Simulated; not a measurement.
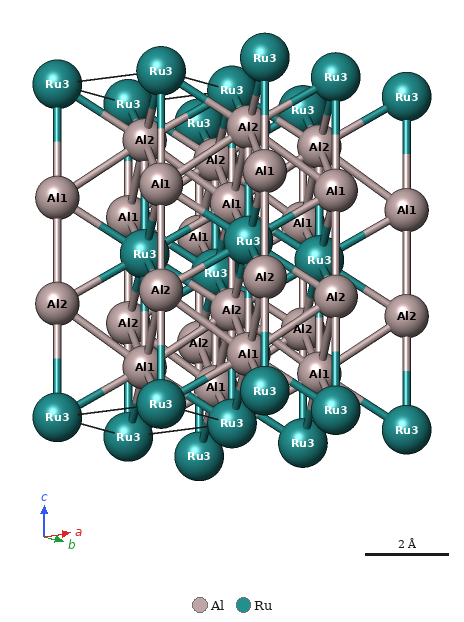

Fig. 1: The input geometry (ball-and-stick view of the cell 2 times as large as that of the calculation, set on its symmetry axes, repeated 2 × 2 × 1, seen at an oblique angle; atoms are numbered from 1 in the order of the input). An atom can appear more than once, as a periodic image.

## Single-point calculation, with input and output: Al$_{2}$Ru

System: Al$_{2}$Ru (I4/mmm, 3 atoms in the cell).
Method: DFT PBEsol, scalar-relativistic, plane waves, PAW, PAW set soft_1, spin-polarised.

The structure derives from a Materials Project entry. Figures and captions count atoms from 1; the log counts them from 0 in places.

What the program printed:
```
Warning: [file] the record states the generating functional pbe (its physics header spells it `PBE`), which answers neither for hamiltonian.xc's functional nor for the pbesol family's — results may be inconsistent (PPs are generated against a specific XC)
Warning: [file] the record states the generating functional pbe (its physics header spells it `PBE`), which answers neither for hamiltonian.xc's functional nor for the pbesol family's — results may be inconsistent (PPs are generated against a specific XC)
Warning: output.stress: scf.convergence.dr2_threshold = 1e-7 eV (the SCF's general default) is looser than the 3e-10 eV advised for a printed stress (1e-10 eV for each atom of the cell: 3). What an SCF threshold leaves in a stress goes as its square root, and in the free energy as the threshold itself, and one threshold admits the most on a small cell: of the crystals measured, under no hybrid functional and no lock of the moments, on runs that ended without the residual-converged pass, on stresses that held no estimate of that error, the worst erred by over 100 MPa in a component at 1e-7 eV an atom and by under 5 at 1e-10. Set scf.convergence.dr2_threshold to 3e-10 eV or tighter. The threshold is an SCF's pass mark: one that does not reach it within its budget of iterations ends unconverged, or closes short of it on a stop that the run arms, and scf.convergence.dr2_threshold's page says what that costs each kind of run
basis.fft_grid_basis auto: the FFT boxes are laid along the combinations [[1, 0, 1], [0, 1, 1], [0, 0, 1]] of the cell's own vectors, 3.032, 3.032 and 4.619 Å long. The dense box has 24×24×32 points. Along the cell's own vectors, as sized, it would have 32×32×32, 1.78 times as many. Of the 16 symmetry operations that the crystal satisfies within crystal.symmetry.tolerance (time reversal apart; of a slab, those that keep its plane) the dense box along the cell's own vectors carries 16, and the one as laid loses 12 of those. basis.fft_grid_basis: typed keeps the cell's own vectors: state it where this run's energies or levels are differenced outside the engine with another run's, or held beside a run that keeps those vectors.
Engine: dft, aarch64-unknown-linux-gnu
Pseudopotentials: kind: paw
Pseudopotential: Al, paw, valence charge 3, recommended cutoff 420 eV (normal), [file]
Pseudopotential: Ru, paw, valence charge 16, recommended cutoff 420 eV (normal), [file]
Functional definition: PBEsol
  exchange = pbesol_x
  correlation = pbesol_c
Crystal: 3 atoms, lattice volume = 37.608 Å³
Basis set: ecut = 420 eV, 737 PW (Γ), FFT grids on a1+a3, a2+a3, a3, exchange–correlation on 48×48×64 points (8 copies of the dense FFT grid, shifted against one another)
Bands: 16, of which v1, the nominal top of the filled ones, is band 11 counted from 1 (10 counted from 0)
Symmetry: 16 space group operations
Space group: I4/mmm (ITA 139), of the structure as read, at distance tolerance 3.4e-5 Å
Magnetic group: BNS 139.531 (UNI 1191), of the structure as read, at distance tolerance 3.4e-5 Å
k-points: 641 of 8000
Non-local potential: Al, projectors of the file, l = 0: 2, l = 1: 2, l = 2: 1
Non-local potential: Ru, projectors of the file, l = 0: 3, l = 1: 2, l = 2: 2, l = 3: 1
PAW form: soft (Blöchl's): semilocal exchange-correlation on the pseudo side does not see the compensation charge
PAW frozen core: Al, regenerated for the run's functional, and the local potential with it (the file was generated under x = pbe(κ = 0.804, μ = 0.2195149727645171), c = pbe(β = 0.06672455060314922))
PAW frozen core: Ru, regenerated for the run's functional, and the local potential with it (the file was generated under x = pbe(κ = 0.804, μ = 0.2195149727645171), c = pbe(β = 0.06672455060314922))
PAW one-centre angular grid: Al, 110 points (default); XC on 64 Gauss nodes
PAW one-centre angular grid: Ru, 590 points (default); XC on 64 Gauss nodes
Initial density: superposition of atomic densities (chi_scale 0.1, normalization cell, long waves kept (reshape's long-wave potential 0.00 eV rms))
Starting moments: Σ|m| = 0.1885 μB on 3 of 3 sites
Initial wavefunctions: pseudopotential atomic-orbital guess
Functional: x = pbesol(κ = 0.804, μ = 0.12345679012345678), c = pbesol(β = 0.046)
SCF iter   1: F=—  HF=-6868.478700 eV  |F-HF|=—  |Δ(HF+E_count)|=         —  Δρ=5.47e-2 (↑5.47e-2 ↓5.04e-2)  dr2=4.89e0  dr2_m=4.54e-3  M=0.187 μB ∫|m|=0.188 μB  β_m=0.30  ethr=3.10e-3  ⟨swp⟩=5.2  Hψ=105826  notcnv=0
preconditioner: auto → Kerker (q_TF=auto, 2.495 Å⁻¹)  [metal: Δε(μ)=0.002 eV  Ē_g=8.605 eV  σ=0.150 eV  W_gap=0.01  n_scr=10 (ndim 8)  ℏωp=22.7 eV  f_vac=0.000  D(μ)=0.75/eV (n_scr^D=2)]
spin=Collinear: Kerker preconditioning applied to the charge; magnetization (m = ρ↑ − ρ↓) channel mixes plain (no charge-response kernel on spin).
SCF iter   2: F=—  HF=-6867.634662 eV  |F-HF|=—  |Δ(HF+E_count)|=   8.44e-1  Δρ=2.64e-2 (↑2.64e-2 ↓2.39e-2)  dr2=7.66e-1  dr2_m=4.42e-3  M=0.188 μB ∫|m|=0.188 μB  β_m=0.40  ethr=3.10e-3  ⟨swp⟩=2.6  Hψ=46253  notcnv=0  defer=945
SCF iter   3: F=—  HF=-6867.438638 eV  |F-HF|=—  |Δ(HF+E_count)|=   1.96e-1  Δρ=1.13e-2 (↑1.04e-2 ↓1.13e-2)  dr2=1.30e-1  dr2_m=1.20e-3  M=0.187 μB ∫|m|=0.188 μB  β_m=0.70  ethr=3.10e-3  ⟨swp⟩=2.1  Hψ=30245  notcnv=0  defer=947
SCF iter   4: F=—  HF=-6867.386907 eV  |F-HF|=—  |Δ(HF+E_count)|=   5.17e-2  Δρ=2.26e-3 (↑1.67e-3 ↓2.26e-3)  dr2=6.20e-3  dr2_m=2.33e-4  M=0.187 μB ∫|m|=0.188 μB  β_m=0.74  ethr=5.91e-4  ⟨swp⟩=1.1  Hψ=29498  notcnv=0  defer=910
SCF iter   5: F=—  HF=-6867.384458 eV  |F-HF|=—  |Δ(HF+E_count)|=   2.45e-3  Δρ=7.37e-4 (↑4.96e-4 ↓7.37e-4)  dr2=4.76e-4  dr2_m=3.60e-5  M=0.187 μB ∫|m|=0.188 μB  β_m=0.87  ethr=2.82e-5  ⟨swp⟩=1.9  Hψ=27589  notcnv=0  defer=908
SCF iter   6: F=—  HF=-6867.384309 eV  |F-HF|=—  |Δ(HF+E_count)|=   1.49e-4  Δρ=1.24e-4 (↑1.24e-4 ↓8.77e-5)  dr2=1.23e-5  dr2_m=9.88e-7  M=0.187 μB ∫|m|=0.187 μB  β_m=0.94  ethr=2.16e-6  ⟨swp⟩=2.5  Hψ=32881  notcnv=0  defer=908
SCF iter   7: F=—  HF=-6867.384305 eV  |F-HF|=—  |Δ(HF+E_count)|=   4.39e-6  Δρ=2.79e-5 (↑1.38e-5 ↓2.79e-5)  dr2=8.46e-7  dr2_m=3.02e-8  M=0.188 μB ∫|m|=0.187 μB  β_m=0.97  ethr=5.59e-8  ⟨swp⟩=2.4  Hψ=31505  notcnv=0  defer=908
iter 8 did not close the SCF: its close was put off for a magnetic moment that had not settled (scf_convergence_deferred on its scf_iter line)
SCF iter   8: F=-6867.384304 eV  HF=-6867.384304 eV  |F-HF|=5.31e-9  |Δ(HF+E_count)|=   1.53e-7  Δρ=4.36e-6 (↑4.01e-6 ↓4.36e-6)  dr2=1.05e-8  dr2_m=2.32e-9  M=0.188 μB ∫|m|=0.188 μB  β_m=0.98  ethr=4.55e-10  ⟨swp⟩=7.9  Hψ=97880  notcnv=0
iter 9 did not close the SCF: its close was put off for a magnetic moment that had not settled (scf_convergence_deferred on its scf_iter line)
SCF iter   9: F=-6867.384304 eV  HF=-6867.384304 eV  |F-HF|=2.58e-10  |Δ(HF+E_count)|=   1.57e-9  Δρ=1.25e-6 (↑5.98e-7 ↓1.25e-6)  dr2=5.50e-10  dr2_m=1.56e-10  M=0.188 μB ∫|m|=0.188 μB  β_m=0.99  ethr=4.76e-11  ⟨swp⟩=1.4  Hψ=57632  notcnv=0
SCF iter  10: F=-6867.384304 eV  HF=-6867.384304 eV  |F-HF|=2.36e-11  |Δ(HF+E_count)|=  3.82e-11  Δρ=1.38e-7 (↑8.08e-8 ↓1.38e-7)  dr2=2.88e-11  dr2_m=5.60e-13  M=0.187 μB ∫|m|=0.187 μB  ethr=2.50e-12  ⟨swp⟩=1.0  Hψ=56768  notcnv=0
SCF 1 converged in 10 iterations: F = -6867.384304 eV  dr2 = 2.88e-11
  greatest PAW one-centre occupation: 1.000 electrons in one spin orbital (limit 2), on the Ru atom at site 2 (counted from 0), in its partial waves of l = 0
```

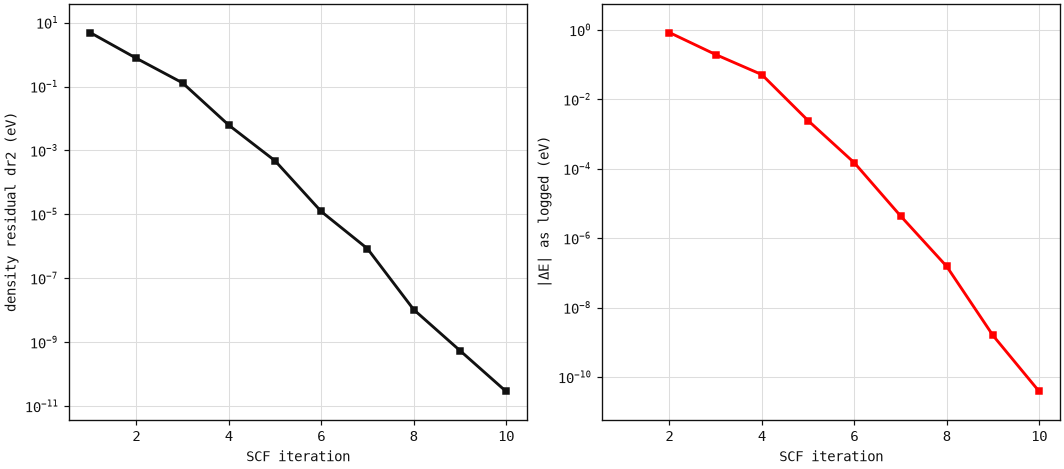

Fig. 2: Convergence of the self-consistent field: density residual dr2 and size of the energy change against the SCF iteration. The residual falls at every step.

```
SCF converged after 10 iterations
Stability checked in part: among states of this total moment the steps that led to this state did not find it unstable. No probe was made; neither looks for a lower state of another moment (fixed_total_moment; see scf.lower_state_search)
Magnetization: 0.1875 μB (11.0937 up, 10.9062 down)
Absolute magnetization: 0.1875 μB (∫|ρ↑−ρ↓|, with the PAW one-centre terms)
Spin contamination: 0.0001 ħ² per cell (⟨S²⟩ above its minimum at these occupations)
Per-site moments (μB) at R_I (Å): [(0.020724871006113952, 1.0345999789994982), (0.020724871006113935, 1.034599978999498), (0.07821756536537634, 1.034599978999498)]
Free energy (F): -6867.384304 eV
Harris-Foulkes:  -6867.384304 eV  (|F-HF|=2.36e-11)
Internal energy: -6867.374610 eV  (E = F + TS)
E sigma→0 (E₀):  -6867.379457 eV
Entropy (-TS):   -0.009694 eV (-3.231 meV/atom)
Fermi energy:    15.430790 (↑ 15.830048, ↓ 15.031532) eV
--- Per-component energies (eV) ---
  E_band       = -117.093800
  E_kinetic    = 518.988425
  E_local      = -2080.121242  (includes V_loc(G=0)·N_el)
  E_nonlocal   = 437.555323
  E_hartree    = 791.901714
  E_xc         = -249.563676
  E_vxc        = -280.503819  (∫ρ·V_xc dr)
  E_paw        = -4355.892960  (= ΣΔE_a)
  E_vpaw       = -296.816319  (= ΣTr[D̂ρ^β])
  E_aug_tail   = 0.000665  (compensation charges beyond the density's cutoff)
  E_ewald      = -1930.534434
  E_core_change = 0.291575  (= ΣΔE_core)
  E_smearing   = -0.009694  (= −TS)
  E_closure    = 0.000000  (closes the sum)
  Σ components = -6867.384304   (vs F -6867.384304, Δ=0.00e0)
--- Forces (eV/Å), atoms counted from 1 ---
  atom   1  Al    -0.00000000    -0.00000000     0.24414530
  atom   2  Al     0.00000000     0.00000000    -0.24414530
  atom   3  Ru    -0.00000000     0.00000000     0.00000000
  max |Σ_I F_I| component: 5.55e-17 eV/Å
--- Stress (GPa, compression-positive) ---
       19.537597      -0.000000       0.000000
       -0.000000      19.537597       0.000000
       -0.000000       0.000000      19.048588
  P = ⅓ Tr σ = 19.3746 GPa (193.746 kbar)
--- Band table (eV; the first three rows and the last of 1282) ---
  k-point 0 ↑: bands = ["-57.0426", "-27.0889", "-27.0889", "-27.0583", "3.9471", "9.5413", "11.1945", "13.3166", "13.3166", "13.5313", "14.5207", "18.2646", "19.9603", "21.9684", "21.9684", "22.1851"]
  k-point 1 ↑: bands = ["-57.0419", "-27.0933", "-27.0930", "-27.0573", "4.0352", "9.6196", "11.2376", "12.8627", "13.1860", "14.0432", "14.3967", "18.2408", "19.7450", "21.6170", "21.8392", "21.8772"]
  k-point 2 ↑: bands = ["-57.0400", "-27.1060", "-27.1048", "-27.0546", "4.2970", "9.8467", "11.3675", "12.3980", "12.8320", "14.0394", "14.6631", "18.1862", "19.3542", "20.7600", "21.5678", "21.6000"]
  k-point 640 ↓: bands = ["-56.9816", "-27.0184", "-27.0159", "-27.0159", "5.9970", "6.6200", "11.0994", "12.5992", "13.8536", "13.8536", "14.5890", "18.9121", "18.9121", "21.9466", "22.4875", "24.6548"]
--- Löwdin populations: 3 sites ---
  site symbol       q [e]    m [muB]
     0     Al      2.9324     0.0504
     1     Al      2.9324     0.0504
     2     Ru     15.9848     0.0814
  spilling = 0.006837 (of n_electrons = 22.000000)
```

File populations.tsv:
```
# site	symbol	l	j	q_up	q_dn
# orbitals = lowdin
# n_electrons = 22.000000
# spilling = 0.006837
0	Al	0_3S	-	0.374001	0.366000
0	Al	1_3P	-	1.117374	1.075022
1	Al	0_3S	-	0.374001	0.366000
1	Al	1_3P	-	1.117374	1.075022
2	Ru	0_4S	-	0.977336	0.977205
2	Ru	0_5S	-	0.192539	0.191936
2	Ru	1_4P	-	2.985087	2.983416
2	Ru	2_4D	-	3.878143	3.799138
```

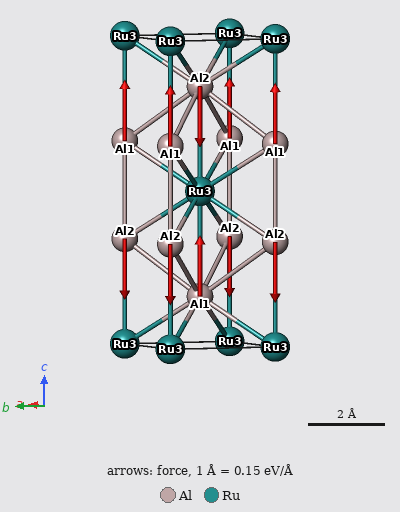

Fig. 3: Forces on the atoms as red arrows (ball-and-stick view of the cell 2 times as large as that of the calculation, set on its symmetry axes, seen at an oblique angle; atoms are numbered from 1 in the order of the input). The largest act on Al1, Al2 (0.24 eV/Å). The geometry is not a stationary point of this energy.

The run was set up as follows.

The input:
```yaml
crystal:
  lattice:
    - [-1.5160409298, 1.5160409298, 4.0907071886]
    - [1.5160409298, -1.5160409298, 4.0907071886]
    - [1.5160409298, 1.5160409298, -4.0907071886]
  atoms:
    - { symbol: Al, position: [0.6590805105, 0.6590805105, 0.0] }
    - { symbol: Al, position: [0.3409194895, 0.3409194895, 0.0] }
    - { symbol: Ru, position: [0.0, 0.0, 0.0], spin: 0.188 }
basis:
  ecutwfc: 420
kpoints:
  mp_grid: { grid: [20, 20, 20] }
hamiltonian:
  xc: pbesol
  pseudopotentials: { kind: paw, paw: { folder: soft_1 } }
scf:
  occupations: { method: gaussian, width: 0.15 }
  lower_state_search: "off"
output:
  forces: true
  stress: true
  eigenvalues: true
  populations: true
magnetization:
  spin_polarized: true
  initial_magnetization: 0.1875
  spin_locking: { lock_magnetization: hard }
```

Launched with:
```bash
dft run input.yaml --threads 4 --pin off --max-ram 8192MiB --backend cpu --events-out ev --progress --plain --runs-dir out
```

Key numbers:

| quantity | value |
| --- | --- |
| outcome | converged |
| space group (tolerance 0.01 Å) | I4/mmm (139) |
| electrons treated | 22 |
| free energy | −6867.3843 eV |
| Fermi energy | 15.431 eV |
| gap on the k-point mesh | none (metallic) |
| net moment of the cell | 0.19 μB |
| integrated absolute moment | 0.19 μB |
| pressure | 19.37 GPa |
| largest force (length of the vector) | 0.244 eV/Å |
| hardware | 4 threads of Arm Neoverse V2, 24 GiB of memory available, shared host |
| wall time | 15 s (CPU time 56 s) |
| peak memory | 0.81 GiB |

Notes:

The program warns: the PAW datasets were made with another functional; the SCF threshold is looser than advised for the printed stress. The cell is under a pressure of 19.4 GPa at this level, so it is not at its volume of zero pressure.
